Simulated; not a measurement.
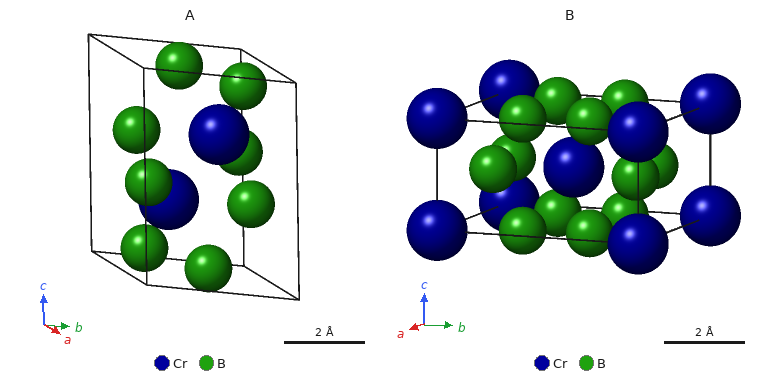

Two structures of CrB$_{4}$, each relaxed to rest (conventional cells in solid outline, small ones repeated, not to one scale). Method: DFT PBE, scalar-relativistic, plane waves, PAW, without spin polarisation (spin-restricted runs, not always the ground states).

Name structures A and B.

A: 10 atoms a cell on a primitive triclinic lattice, P-1. B: 10 atoms a cell on a primitive orthorhombic lattice, Pnnm.

Which form lies lower?

B is lower, by 311 meV/atom at this level of theory (energies at zero smearing). Volumes: A 7.9, B 7.4 Å³/atom.

One or both may be structure types tried for this composition rather than known phases.

Timing: of two timed runs behind this (PBE cell relaxation), the shorter took 2.1 min of wall time and the longer 4 min, on one thread of AMD EPYC 9R45 (Zen 5) or Arm Neoverse V2. Shared hosts; development build.
